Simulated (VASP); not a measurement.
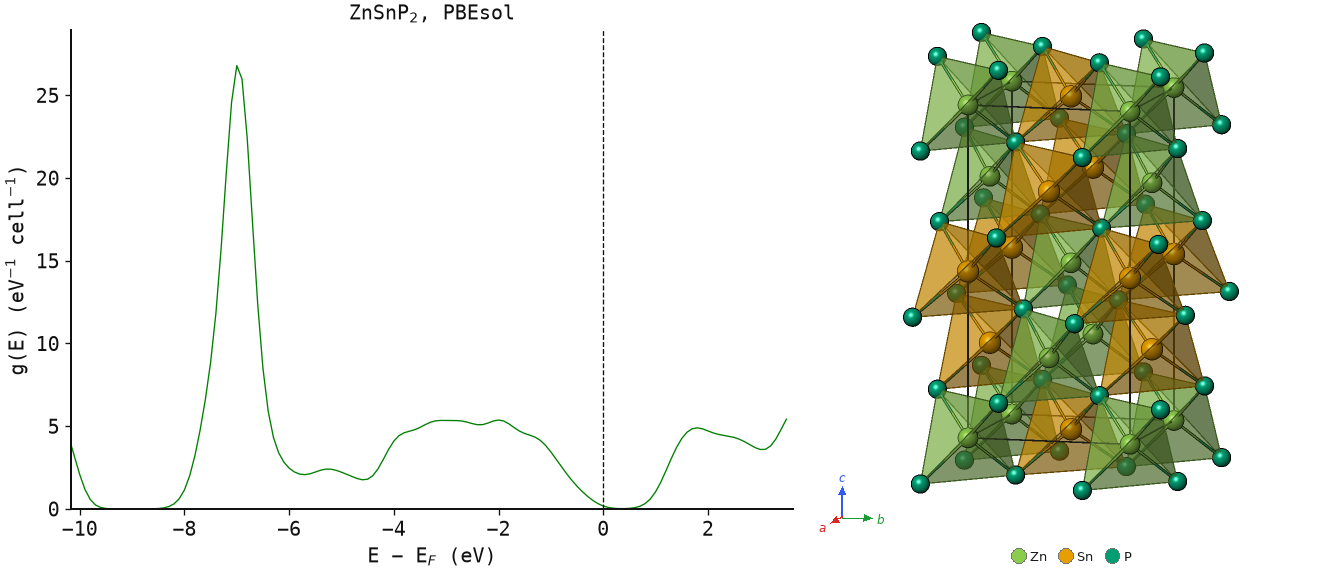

Density of states, beside the structure. Energies are counted from the Fermi level. The DOS curve is built from the levels of the k mesh with Gaussians 0.55 eV wide, which also blur the band edges; ripples of that width can come from the mesh.

Calculation on chalcopyrite-type ZnSnP₂, space group I-42d (No. 122), 8 atoms in the primitive cell; a = 5.625 Å, c = 11.278 Å (tetragonal axes).

Computed with VASP: PBEsol, VASP PAW PBE potentials, release 64 (Zn, Sn_d, P), no spin polarisation, no spin-orbit coupling, 8×8×8 k mesh, 520 eV cutoff.

Q: Metal or insulator, going by the density of states?

A: There is a gap; over the k points computed it is 0.81 eV (direct to within 0.02 eV).

Q: Where is the tallest peak of the filled states in the window?

A: Within the window shown, the tallest peak of the filled states lies 6.8 eV under the valence-band top, at about 27 states per eV and cell.

The PAW data sets were made with another functional. Spin-orbit coupling is left out, which matters for Sn. LDA, GGA and most meta-GGA functionals understate gaps. The cell was derived from a database entry in an earlier step, so it needn't be the measured one.

The PBEsol band structure behind this (8 atoms in its input) took 22 min of wall time on 2 MPI ranks of AMD EPYC 7R13 (Zen 3). The command was `mpirun -np 2 vasp_std > vasp.out`. The host was shared with other jobs.
